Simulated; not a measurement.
# In$_{26}$GaP$_{27}$: single-point calculation (part 2 of 2)

Continued. System: In$_{26}$GaP$_{27}$ (defect cell, 54 atoms in the cell). Method: DFT PBE, scalar-relativistic, plane waves, PAW, spin-polarised; cutoff 420 eV, 1×1×1 k-mesh, Gaussian smearing of 0.05 eV, collinear spins. The structure derives from an entry of the Crystallography Open Database.

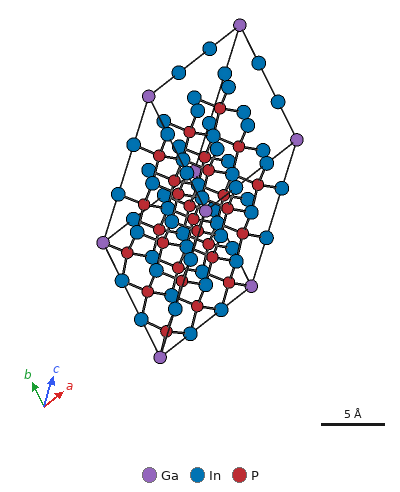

Fig. 1: The structure (ball-and-stick view of the cell of the calculation, seen at an oblique angle).

Output, continued
```
--- Per-component energies (eV) ---
  E_band       = -1420.395337
  E_kinetic    = 8372.416842
  E_local      = -38757.062915  (includes V_loc(G=0)·N_el)
  E_nonlocal   = 10901.919119
  E_hartree    = 15453.405582
  E_xc         = -7324.082183
  E_vxc        = -4278.528963  (∫ρ·V_xc dr)
  E_paw        = -125430.202424  (= ΣΔE_a)
  E_vpaw       = -8565.948704  (= ΣTr[D̂ρ^β])
  E_aug_tail   = 0.000645  (compensation charges beyond the density's cutoff)
  E_ewald      = -32948.751253
  E_smearing   = -0.000000  (= −TS)
  E_closure    = -0.000000  (closes the sum)
  Σ components = -169732.356586   (vs F -169732.356586, Δ=0.00e0)
--- Forces (eV/Å), atoms counted from 1 ---
  atom   1  Ga    -0.01253682     0.02052766     0.01972577
  atom   2  In    -0.00862108    -0.00700303     0.00838756
  atom   3  In     0.00542239    -0.00032643     0.00664522
  atom   4  In    -0.00809463     0.00052266    -0.00757642
  atom   5  In    -0.00821569     0.00426240    -0.00619507
  atom   6  In     0.00629504     0.00912363    -0.01203433
  atom   7  In    -0.00495483    -0.00334467    -0.00721304
  atom   8  In     0.00955301    -0.00430782     0.00525897
  atom   9  In    -0.00455031     0.00816478    -0.00079035
  atom  10  In     0.01690216    -0.00297710    -0.00474085
  atom  11  In    -0.00350159    -0.00087469     0.01181307
  atom  12  In    -0.00643219    -0.01704456     0.00688510
  atom  13  In    -0.01113567     0.01464916    -0.00331674
  atom  14  In    -0.01665951     0.00920123    -0.00092964
  atom  15  In     0.00665215    -0.00258323    -0.00019946
  atom  16  In    -0.00386433     0.00616019    -0.00541283
  atom  17  In     0.00786178     0.00173062     0.00154945
  atom  18  In    -0.00968595    -0.00349512     0.00217108
  atom  19  In     0.02572891     0.01486739     0.01787619
  atom  20  In    -0.00979336    -0.02426349     0.00780851
  atom  21  In    -0.00523665    -0.00674455     0.01101615
  atom  22  In    -0.01799976     0.01396654    -0.01644632
  atom  23  In    -0.00377143    -0.00472761    -0.00215159
  atom  24  In     0.00817543     0.00673454    -0.00249607
  atom  25  In    -0.00913243     0.01595477    -0.00483185
  atom  26  In     0.01011900    -0.00627639     0.00032767
  atom  27  In    -0.00937029    -0.00197530    -0.00375895
  atom  28  P     -0.00424898     0.02159270     0.00994873
  atom  29  P     -0.00286737     0.00079557    -0.01106093
  atom  30  P      0.00837258    -0.01549188     0.00570387
  atom  31  P      0.00105493    -0.01394850     0.00362163
  atom  32  P      0.00680454    -0.00144198     0.00378757
  atom  33  P      0.00124554     0.00818174    -0.00811495
  atom  34  P      0.01452007     0.01041498    -0.00331692
  atom  35  P     -0.00719395    -0.01763519     0.01406042
  atom  36  P      0.00250493    -0.00629829    -0.01023201
  atom  37  P     -0.00995353    -0.00664448    -0.00797268
  atom  38  P      0.00517489     0.02220552    -0.00752926
  atom  39  P     -0.00201689    -0.00355052    -0.01480944
  atom  40  P      0.00841444    -0.00908606     0.01554591
  atom  41  P     -0.00323626     0.00188889    -0.00032446
  atom  42  P      0.00343863    -0.00356324    -0.00093624
  atom  43  P      0.00872301    -0.02186741    -0.00878406
  atom  44  P      0.00349028     0.00255638     0.00011732
  atom  45  P      0.00146601     0.00649445     0.01205504
  atom  46  P      0.01459222    -0.03995973    -0.03263513
  atom  47  P      0.00132690     0.00957335    -0.01328651
  atom  48  P      0.00352597     0.01907576     0.00621602
  atom  49  P      0.00333121    -0.00860439     0.01234335
  atom  50  P     -0.00411727    -0.00376448    -0.00059217
  atom  51  P     -0.00468513     0.01470850    -0.01086133
  atom  52  P     -0.00223501     0.00417085     0.01462061
  atom  53  P      0.00370362    -0.00766754     0.01046103
  atom  54  P      0.00571013    -0.00205895     0.00060606
  max |Σ_I F_I| component: 2.69e-6 eV/Å
--- Band table (eV) ---
  k-point 0 ↑: bands = ["-7.6371", "-7.6367", "-7.6365", "-7.5478", "-7.5475", "-7.4196", "-7.4192", "-7.4163", "-7.4158", "-7.4154", ... 53 levels left out ..., "-7.2066", "-7.2062", "-7.2057", "-7.1998", "-7.1994", "-7.1989", "-7.1974", "-7.1973", "-7.1972", "-7.1931", "-7.1928", "-7.1922", "-7.1922", "-7.1917", "-7.1915", "-7.1911", "-7.1900", "-7.1882", "-7.1875", "-7.1869", "-7.1838", "-7.1701", "-7.1698", "-7.1696", "-7.1649", "-7.1649", "-7.1599", "-7.1594", "-7.1590",
      "-7.1552", "-7.1549", "-7.1544", "-7.1461", "-7.1459", "-7.1438", "-7.1429", "-7.1424", "-7.1403", "-7.1395", "-7.1385", "-7.1372", "-7.1333", "-7.1332", "-7.1321", "-7.1319", "-7.1316", "-7.1281", "-7.1280", "-7.1279", "-7.1214", "-7.1202", "-7.1198", "-7.1189", "-7.1181", "-7.1179", "-7.1175", "-7.1173", "-7.1171", "-7.1115", "-7.1115", "-7.1111", "-7.1109", "-7.1106", "-7.1105", "-7.1101", "-7.1100", "-7.0994", "-7.0986", "-7.0983",
      "-7.0976", "-7.0965", "-7.0962", "-4.4897", "-3.5223", "-3.3643", "-3.3629", "-3.3621", "-3.3518", "-3.3392", "-3.3390", "-3.3379", "-3.0378", "-2.9742", "-2.9738", "-2.9731", "-2.9652", "-2.9634", "-2.2882", "-2.2863", "-2.2851", "-2.2837", "-2.2325", "-2.2313", "-2.2307", "-2.2267", "-2.2262", "-2.2251", "-2.2234", "-2.2230", "1.0939", "1.5026", "1.5032", "1.5048", "1.5117", "1.5137", "1.5146", "1.5245", "1.5247", "1.5626",
      "1.5651", "1.5683", "2.3585", "2.3920", "2.3933", "2.3942", "2.4437", "2.4460", "2.4479", "2.4591", "2.5124", "2.5364", "2.5374", "2.5377", "2.5722", "2.5761", "3.5779", "3.5796", "3.5822", "3.6175", "3.6184", "3.6239", "3.6292", "3.6295", "3.6305", "3.6377", "3.6388", "3.6405", "5.0124", "5.0137", "5.0146", "5.1171", "5.1200", "5.1215", "5.1374", "5.1389", "5.1418", "5.1427", "5.1437", "5.1450",
      "5.3047", "5.3056", "5.3059", "5.3452", "5.3453", "5.3455", "5.3495", "5.3498", "5.3783", "5.3980", "5.3983", "5.3984", "6.1631", "6.1646", "6.1654", "6.2455", "6.2464", "6.2468", "6.2549", "6.2553", "6.2588", "6.2608", "6.2625", "6.2804", "6.2807", "6.2809", "6.2902", "6.2903", "7.0291", "7.0300", "7.0304", "7.6785", "8.4625", "8.5819", "8.5841", "8.5851", "8.6609", "8.6694", "8.6702", "8.6718",
      "9.0086", "9.0089", "9.0097", "9.0160", "9.0282", "9.0290", "9.4774", "9.4796", "9.5434", "9.5438", "9.5450"]
  k-point 0 ↓: bands = ["-7.6371", "-7.6367", "-7.6365", "-7.5478", "-7.5475", "-7.4196", "-7.4192", "-7.4163", "-7.4158", "-7.4154", ... 53 levels left out ..., "-7.2066", "-7.2062", "-7.2057", "-7.1998", "-7.1994", "-7.1989", "-7.1974", "-7.1973", "-7.1972", "-7.1931", "-7.1928", "-7.1922", "-7.1922", "-7.1917", "-7.1915", "-7.1911", "-7.1900", "-7.1882", "-7.1875", "-7.1869", "-7.1838", "-7.1701", "-7.1698", "-7.1696", "-7.1649", "-7.1649", "-7.1599", "-7.1594", "-7.1590",
      "-7.1552", "-7.1549", "-7.1544", "-7.1461", "-7.1459", "-7.1438", "-7.1429", "-7.1424", "-7.1403", "-7.1395", "-7.1385", "-7.1372", "-7.1333", "-7.1332", "-7.1321", "-7.1319", "-7.1316", "-7.1281", "-7.1280", "-7.1279", "-7.1214", "-7.1202", "-7.1198", "-7.1189", "-7.1181", "-7.1179", "-7.1175", "-7.1173", "-7.1171", "-7.1115", "-7.1115", "-7.1111", "-7.1109", "-7.1106", "-7.1105", "-7.1101", "-7.1100", "-7.0994", "-7.0986", "-7.0983",
      "-7.0976", "-7.0965", "-7.0962", "-4.4897", "-3.5223", "-3.3643", "-3.3629", "-3.3621", "-3.3518", "-3.3392", "-3.3390", "-3.3379", "-3.0378", "-2.9742", "-2.9738", "-2.9731", "-2.9652", "-2.9634", "-2.2882", "-2.2863", "-2.2851", "-2.2837", "-2.2325", "-2.2313", "-2.2307", "-2.2267", "-2.2262", "-2.2251", "-2.2234", "-2.2230", "1.0939", "1.5026", "1.5032", "1.5048", "1.5117", "1.5137", "1.5146", "1.5245", "1.5247", "1.5626",
      "1.5651", "1.5683", "2.3585", "2.3920", "2.3933", "2.3942", "2.4437", "2.4460", "2.4479", "2.4591", "2.5124", "2.5364", "2.5374", "2.5377", "2.5722", "2.5761", "3.5779", "3.5796", "3.5822", "3.6175", "3.6184", "3.6239", "3.6292", "3.6295", "3.6305", "3.6377", "3.6388", "3.6405", "5.0124", "5.0137", "5.0146", "5.1171", "5.1200", "5.1215", "5.1374", "5.1389", "5.1418", "5.1427", "5.1437", "5.1450",
      "5.3047", "5.3056", "5.3059", "5.3452", "5.3453", "5.3455", "5.3495", "5.3498", "5.3783", "5.3980", "5.3983", "5.3984", "6.1631", "6.1646", "6.1654", "6.2455", "6.2464", "6.2468", "6.2549", "6.2553", "6.2588", "6.2608", "6.2625", "6.2804", "6.2807", "6.2809", "6.2902", "6.2903", "7.0291", "7.0300", "7.0304", "7.6785", "8.4625", "8.5819", "8.5841", "8.5851", "8.6609", "8.6694", "8.6702", "8.6718",
      "9.0086", "9.0089", "9.0097", "9.0160", "9.0282", "9.0290", "9.4774", "9.4796", "9.5434", "9.5438", "9.5450"]
--- Löwdin populations: 54 sites ---
  site symbol       q [e]    m [muB]
     0     Ga     12.8831     0.0000
     1     In     12.6410     0.0000
     2     In     12.6409     0.0000
     3     In     12.6408     0.0000
     4     In     12.6474    -0.0000
     5     In     12.6407     0.0000
     6     In     12.6408     0.0000
     7     In     12.6408     0.0000
     8     In     12.6435    -0.0000
     9     In     12.6411     0.0000
    10     In     12.6478    -0.0000
    11     In     12.6410     0.0000
    12     In     12.6477    -0.0000
    13     In     12.6476    -0.0000
    14     In     12.6432    -0.0000
    15     In     12.6410     0.0000
    16     In     12.6433    -0.0000
    17     In     12.6433    -0.0000
    18     In     12.6410     0.0000
    19     In     12.6409     0.0000
    20     In     12.6438    -0.0000
    21     In     12.6407     0.0000
    22     In     12.6431    -0.0000
    23     In     12.6431    -0.0000
    24     In     12.6437    -0.0000
    25     In     12.6432    -0.0000
    26     In     12.6437    -0.0000
    27      P      5.2529    -0.0000
    28      P      5.3177     0.0000
    29      P      5.2527    -0.0000
    30      P      5.3176     0.0000
    31      P      5.3174     0.0000
    32      P      5.3148     0.0000
    33      P      5.2526    -0.0000
    34      P      5.3148     0.0000
    35      P      5.3147     0.0000
    36      P      5.3178     0.0000
    37      P      5.3179     0.0000
    38      P      5.3146     0.0000
    39      P      5.3177     0.0000
    40      P      5.3158     0.0000
    41      P      5.3158     0.0000
    42      P      5.3146     0.0000
    43      P      5.3159     0.0000
    44      P      5.3146     0.0000
    45      P      5.2525    -0.0000
    46      P      5.3146     0.0000
    47      P      5.3147     0.0000
    48      P      5.3147     0.0000
    49      P      5.3156     0.0000
    50      P      5.3148     0.0000
    51      P      5.3147     0.0000
    52      P      5.3147     0.0000
    53      P      5.3152     0.0000
  spilling = 0.002326 (of n_electrons = 486.000000)
--- Band densities, each state counted as filled ---
  window                                       electrons  max residual (eV)  cut levels
  e_range: [-0.93, -0.32]            3.000000 + 3.000000             7.4e-7           0
  e_range: [0.31, 0.92]              1.000000 + 1.000000             1.9e-6           0
  e_range: [0.29, 0.35]              1.000000 + 1.000000             1.9e-6           0
  e_range: [-0.36, -0.3]             3.000000 + 3.000000             7.4e-7           0
  e_range: [-1.22, -1.04]          16.000000 + 16.000000             7.7e-7           0
  e_range: [1.08, 1.35]              8.000000 + 8.000000             2.3e-6           0
```

Time and hardware: the run behind this (54 atoms in its input, 3 SCF iterations) took 12 s of wall time on 8 threads of Intel Xeon 6975P-C (Granite Rapids), with a peak memory of 3.7 GiB. The command was `dft run input.yaml --threads 8 --pin off --max-ram 16384MiB --backend cpu --events-out ev --progress --plain --runs-dir out`. The host was shared with other jobs. The program was a development build.
